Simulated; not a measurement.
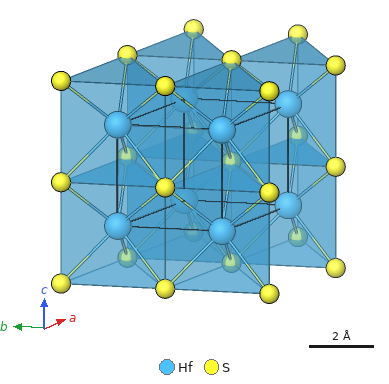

Structure drawing (polyhedral), viewed from a general direction. The lines enclose the conventional unit cell; boundary atoms appear with their images. Some atoms of the next cells are drawn as well.

HfS, space group P-6m2 (No. 187), a = 3.34 Å, b = 3.34 Å, c = 3.38 Å, α = 90.00°, β = 90.00°, γ = 120.00°.

Method used: DFT LDA, scalar-relativistic, plane waves, PAW. It ran with a basis cut at 420 eV, k-points on a 12×12×12 grid, Fermi-Dirac smearing of 0.15 eV, no spin polarisation.

How large a gap does the method give, if there is one?

Answer. No gap: in this calculation bands cross the Fermi level.

State the hydrostatic pressure.

Answer. The computed pressure is 0.0 GPa, close to zero.

Starting structure: a structure listed in the Materials Project. Earlier steps of the study may have refined or changed the cell and positions. It was the input of a calculation with the program.

Time and hardware: the run behind this (2 atoms in its input, 2 SCF iterations) needed 2.2 s of wall time on one thread of AMD EPYC 9R45 (Zen 5), with a peak memory of 0.5 GiB. The host was shared, and the program was a development build.
